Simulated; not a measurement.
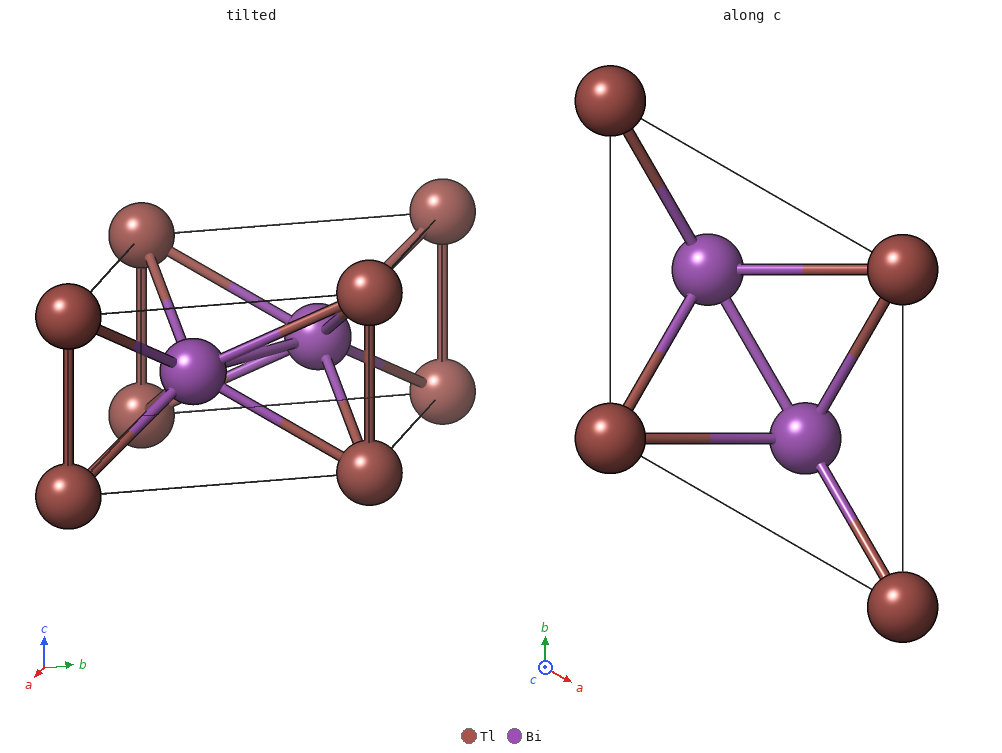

Structure drawing (ball-and-stick), viewed slightly off an axis and along the c axis. Lines trace the edges of the conventional unit cell. Cell: a = 5.63 Å, b = 5.63 Å, c = 3.34 Å, α = 90.00°, β = 90.00°, γ = 120.00°.

The structure was taken from a structure listed in the Materials Project. Earlier steps of the study, as a rule a relaxation of our own, may have changed the cell and positions, so they can lie some per cent off the listed ones. It was the input of a calculation with the program.

What structure is drawn here?

The stoichiometry is TlBi2. Space group P6/mmm (No. 191), lattice primitive hexagonal. The structure is of the kind named AlB₂ type. The cell holds 3 atoms (1 Tl, 2 Bi), Z = 1. Tl bonds to twelve Bi and two Tl (about 3.7 Å to Bi, 3.3 Å to Tl). Around each Bi lie six Tl and five Bi (about 3.7 Å to Tl, 3.2 to 3.3 Å to Bi). The bonds build a three-dimensional framework.

Level of theory and settings: unnamed code, DFT PBEsol, scalar-relativistic, plane waves, PAW, an energy cutoff of 420 eV, a 12×12×12 sampling of the Brillouin zone, Gaussian smearing of 0.1 eV, no spin polarisation.

What does the calculation say: metal or gapped?

No gap: in this calculation bands cross the Fermi level.

State the Bader charges by element.

Tl +0.07 e; Bi -0.03 e.

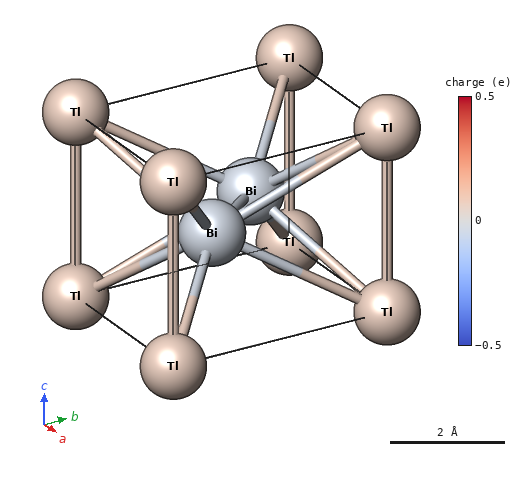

The atoms coloured by those charges. The run's cell of 3 atoms is drawn.

Is this an equilibrium geometry for the method given?

Yes. All forces vanish to within 0.01 eV/Å. The pressure is 0.0 GPa, close to zero.

Timing: a run of the PBEsol single point behind this (3 atoms in its input) took 2.5 min on one thread of Intel Xeon at 2.5 GHz (Skylake/Cascade Lake), with a peak memory of 0.81 GiB. Command: `dft run input.yaml --threads 1 --pin off --max-ram 2560MiB --backend cpu --events-out ev --progress --plain --runs-dir out`. The host was shared, so the time is rough. The program was a development build.
